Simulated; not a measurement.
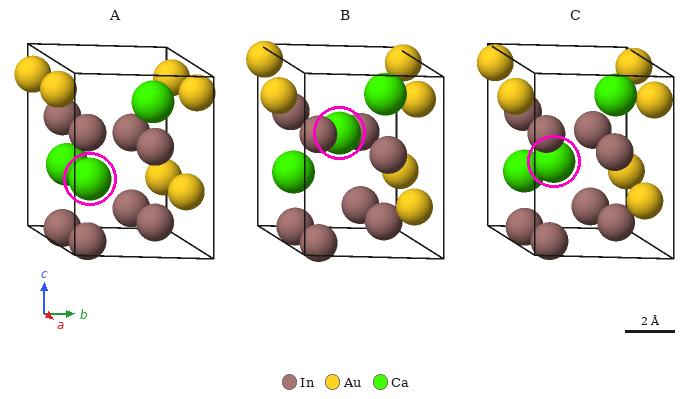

3 geometries from a converged minimum-energy path of a defect cell of composition Ca₃In₈Au₄ with a Ca vacancy (15 atoms in the cell), shuffled. Style: spheres-only. Shown: the simulation cell (origin moved), slightly off an axis. The moving atom is ringed, with any periodic copies.

Method: DFT, PAW plane waves, PBE. Run with plane-wave cutoff 420 eV; k-point mesh 2 × 3 × 2; Fermi-Dirac smearing 0.05 eV; 3 movable images; climbing image; force threshold 0.1 eV/Å; iteration limit 40.

**Which frame is the top of the path?**

B. In order along the path, whose images run from 0 to 4: B (image 2, +1.11 eV), C (image 3, +0.31 eV), A (image 4, 0.00 eV). It is a vacancy jump: a nearby atom moves into the empty site and leaves its own site empty. A Ca atom travels furthest, 4.10 Å from end to end, roughly along [0 −1 −2], on a path that bends up to 0.14 Å away from the straight line. At the highest image its nearest neighbour (Au) is 2.97 Å away, against 3.09 Å at the start, and the surrounding atoms stand up to 0.62 Å off the mean of their end positions.

Limits of the set-up: the k-point mesh is coarse for a cell with partly filled bands; the periodic images lie only 5.8 Å apart, so the values are limited by the cell's size.

The run took 5.2 min on 4 threads of Intel(R) Xeon(R) Platinum 8175M CPU @ 2.50GHz (Skylake/Cascade Lake) (shared host), peak memory 2.2 GiB.
